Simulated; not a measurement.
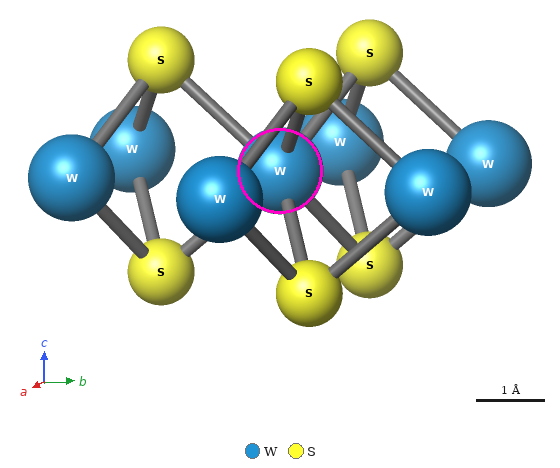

Perfect WS2. Style: ball-and-stick. Shown: the atoms within 3.8 Å of one point, slightly off an axis.

Computed with DFT PBE+D3(BJ), scalar-relativistic, plane waves, PAW. Set-up: plane-wave cutoff 420 eV; k-point mesh 2 × 2 × 2; occupations gaussian; smearing width 0.01 eV; collinear spin. The cell is small and the k-mesh coarse, so the numbers are rough. A uniform background neutralises the charged cell. The axes drawn are those of the host's conventional cell.

A tungsten atom is replaced by copper at the ringed place, in charge state +1. The supercell has 48 sites, and the atoms are relaxed at the host's cell.

How do the neighbours respond?

Answer. In the host the W atom has 6 S at 2.41 Å; the Cu atom ends with 6 S at 2.50 Å. Of the host's atoms, a sulfur atom moves furthest from its site, by 0.10 Å. The cell ends without a net magnetic moment.

The relaxed defect, seen from the same direction:

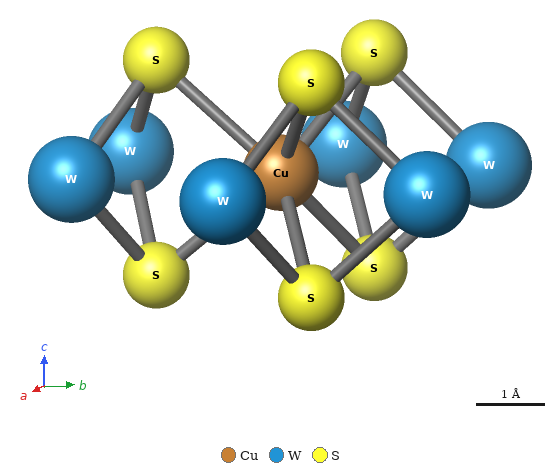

Wall times with 48 atoms in the input, where recorded: PBE+D3(BJ) single point, 54 s on 4 threads of Arm Neoverse V1; PBE+D3(BJ) relaxation, 4 min on 4 threads of Intel Xeon 6975P-C (Granite Rapids). Each time covers all that its run computed. The machines were shared, so the times are rough. The program was a development build.
